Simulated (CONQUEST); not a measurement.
Single-point calculation at one volume of an equation of state, with input and output: BeTe

System: BeTe (F-43m, 4 atoms in the cell).
Method: Kohn-Sham DFT of a periodic cell, PBEsol, PseudoDojo NC PBEsol, no spin polarisation (CONQUEST 1.3).

The structure derives from an entry of the Crystallography Open Database. It belongs to a series of runs on one base structure; here: volume scaled by 0.98.

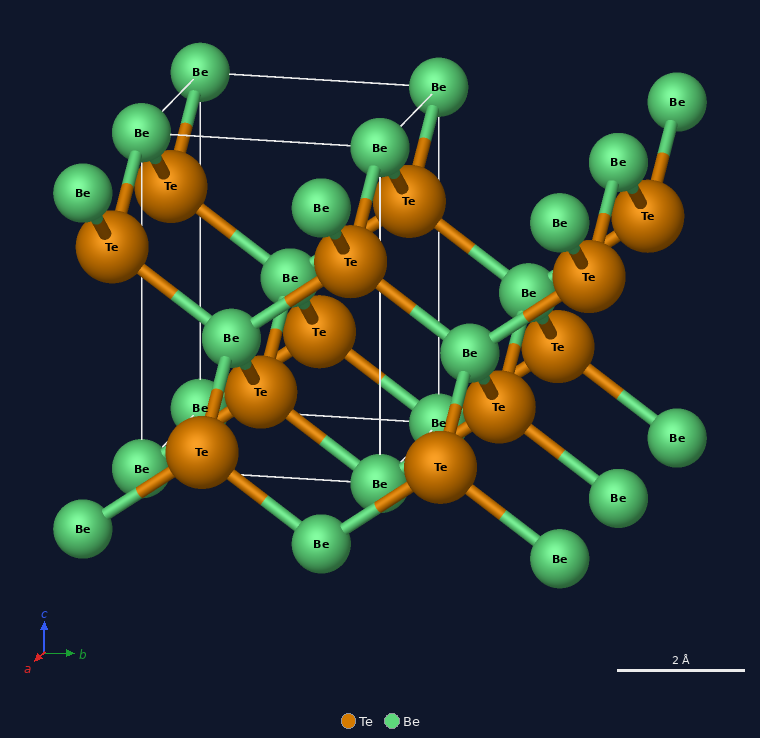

The input geometry (ball-and-stick view of the cell of the calculation, repeated 2 × 2 × 1, seen slightly off an axis). An atom can appear more than once, as a periodic image. Near neighbours in the periodic cell (some may lie outside the picture): Te has 4 Be at 2.38 Å; Be has 4 Te at 2.38 Å.

## Key numbers

```json
{"quantity": "outcome", "value": "converged"}
{"quantity": "space group (tolerance 0.01 Å)", "value": "F-43m (216)"}
{"quantity": "electrons treated", "value": "40"}
{"quantity": "free energy", "value": "−6452.7036 eV"}
{"quantity": "gap on the k-point mesh", "value": "1.81 eV"}
{"quantity": "pressure", "value": "4.79 GPa"}
{"quantity": "largest force (length of the vector)", "value": "under 0.001 eV/Å"}
{"quantity": "hardware", "value": "1 thread of AMD EPYC (Zen 3), 64 GiB of memory available, shared host"}
{"quantity": "wall time", "value": "55 s"}
{"quantity": "peak memory", "value": "0.58 GiB"}
```

## Input file
```
IO.Title BeTe
IO.Coordinates coords.dat
IO.FractionalAtomicCoords T
IO.Iprint 2
IO.Iprint_init 1
General.NumberOfSpecies 2
General.PseudopotentialType hamann
AtomMove.TypeOfRun static
AtomMove.FullStress T
Grid.PointsAlongX 40
Grid.PointsAlongY 40
Grid.PointsAlongZ 60
DM.SolutionMethod diagon
Diag.MPMesh T
Diag.GammaCentred T
Diag.MPMeshX 7
Diag.MPMeshY 7
Diag.MPMeshZ 5
Diag.kT 0.00183747
minE.SCTolerance 1e-6
SC.MaxIters 100
IO.AtomChargeOutput T
%block ChemicalSpeciesLabel
1 127.600 Te
2 9.010 Be
%endblock
```

Command:
```bash
OMP_NUM_THREADS=1 Conquest
```

## Log
```
Simulation cell dimensions:     7.3531 a0 x     7.3531 a0 x    10.3988 a0

      Atomic coordinates (a0)
         Atom         X         Y         Z  Species
            1    0.0000    3.6765    2.5997        1
            2    3.6765    0.0000    7.7991        1
            3    0.0000    0.0000    0.0000        2
            4    3.6765    3.6765    5.1994        2

         Monkhorst-Pack mesh:   7 x   7 x   5 gamma-centred
        This calculation includes non-local pseudopotentials,
         with a maximum core radius of      8.12093677

    Job title: BeTe
    Job to be run: static calculation

    Ground state search:
      Support functions represented with PAO basis
      1:1 PAO to SF mapping
      Non-spin-polarised electrons
      Solving for the K matrix using diagonalisation
      Using Fermi-Dirac smearing

    Integration grid size:     40 x   40 x   60

    Integration grid spacing:  0.184 a0 x 0.184 a0 x 0.173 a0

    Number of species:  2
    --------------------------------------------------------
    |   #  mass (au)  Charge (e)  SF Rad (a0)  NSF  Label  |
    --------------------------------------------------------
    |   1    127.600      16.000        7.169   18  Te     |
    |   2      9.010       4.000        8.456    6  Be     |
    --------------------------------------------------------
          SCF tolerance:                 0.00000100
          SCF iterations:               100

    LibXC version:  6. 2. 2
    Using the GGA functional Perdew, Burke & Ernzerhof SOL
    Using the GGA functional Perdew, Burke & Ernzerhof SOL

           radial cut-off to be used is taken to be max PAO cut-off radius for this species:    6.869827

           greatest ang. mom. for making density from PAOs:  2

           radial cut-off to be used is taken to be max PAO cut-off radius for this species:    8.120937

           greatest ang. mom. for making density from PAOs:  1
    Minimum blocs/proc is     1500. Maximum blocs/proc is     1500
    set_atom_dens: In set_atomic_density, electrons :      40.000000000000
 matrix_size & matrix_size_padH =           48          48

    Screened ion int: energy:    -167.696463868147 Ha

    new_SC_potl: Starting.  Tolerance:  0.10000E-05

    PulayMixSC: Starting Pulay mixing, A_up =  0.500 A_dn =  0.500
    PulayMixSC: Spin non-polarised calculation.
          Harris-Foulkes Energy            :      -237.142180162313764 Ha
          (TS=0 as O(N) or entropic contribution is negligible)
          DFT Total Energy                 :      -237.126179625666879 Ha
          Total number of electrons        :        39.999999999997961
    PulayMixSC: Pulay iteration     1 residual:              0.18566E-02
          Harris-Foulkes Energy            :      -237.133197787675613 Ha
          (TS=0 as O(N) or entropic contribution is negligible)
          DFT Total Energy                 :      -237.132385046049620 Ha
          Total number of electrons        :        40.000018535193639
    PulayMixSC: Pulay iteration     2 residual:              0.78979E-03
          Harris-Foulkes Energy            :      -237.132514864599131 Ha
          (TS=0 as O(N) or entropic contribution is negligible)
          DFT Total Energy                 :      -237.132480691274282 Ha
          Total number of electrons        :        40.000032144990840
    PulayMixSC: Pulay iteration     3 residual:              0.21003E-03
          Harris-Foulkes Energy            :      -237.132485208139002 Ha
          (TS=0 as O(N) or entropic contribution is negligible)
          DFT Total Energy                 :      -237.132484246452663 Ha
          Total number of electrons        :        40.000037530655362
    PulayMixSC: Pulay iteration     4 residual:              0.20809E-04
          Harris-Foulkes Energy            :      -237.132484446613944 Ha
          (TS=0 as O(N) or entropic contribution is negligible)
          DFT Total Energy                 :      -237.132484434589543 Ha
          Total number of electrons        :        40.000038078647790
    PulayMixSC: Pulay iteration     5 residual:              0.19726E-05
          Harris-Foulkes Energy            :      -237.132484437888508 Ha
          (TS=0 as O(N) or entropic contribution is negligible)
          DFT Total Energy                 :      -237.132484437580445 Ha
          Total number of electrons        :        40.000038113681811
    PulayMixSC: Pulay iteration     6 residual:              0.21409E-06
    PulayMixSC: Reached SCF tolerance of  0.21409E-06 after      6 iterations
      | Number of electrons      =        40.000038
      |* band energy as 2Tr[K.H] =       -52.403587368118920 Ha
      |  screened ion-ion energy =      -167.696463868146878 Ha
      |  Ha correction           =         0.284052936168092 Ha
      |  XC correction           =       -17.316486323124757 Ha
      |* Harris-Foulkes energy   =      -237.132484437888508 Ha
      |* DFT total energy        =      -237.132484437580445 Ha
      |  estimated accuracy      =        -0.000000000308063 Ha

    force: Forces on atoms (Ha/a0)
    force:  Atom   X              Y              Z
    force:     1  -0.0000000000  -0.0000000000   0.0000000000
    force:     2  -0.0000000000   0.0000000000   0.0000000000
    force:     3  -0.0000000000  -0.0000000000   0.0000000000
    force:     4  -0.0000000000  -0.0000000000  -0.0000000000

    force: Maximum force :        0.00000000(Ha/a0) on atom         1 in z direction
    force: Force Residual:        0.00000000 Ha/a0
    force: Total stress:         -4.74148698     0.00000000     0.00000000 GPa
                             0.00000000    -4.74148698     0.00000000
                             0.00000000     0.00000000    -4.88084432
    force: Average pressure:      4.78793942 GPa

    force: Finished force
    get_E_and_F: Change in energy during last step of electronic optimisation:  0.87254E-08

    BIBLIOGRAPHY: Please consider citing the following references in the conquest.bib file

    CONQUEST:         Bowler2002pt, Miyazaki2004, Nakata2020
    Basis:            Bowler2019
    DM:               Bowler:2006xr
    Pseudopotentials: Hamann2013, Bowler2019
    XC references from LibXC:
```

## File coords.dat
```
    7.3530749460     0.0000000000     0.0000000000
    0.0000000000     7.3530749460     0.0000000000
    0.0000000000     0.0000000000    10.3988183131
4
  0.0000000000   0.5000000000   0.2500000000 1 T T T
  0.5000000000   0.0000000000   0.7500000000 1 T T T
  0.0000000000   0.0000000000   0.0000000000 2 T T T
  0.5000000000   0.5000000000   0.5000000000 2 T T T
```
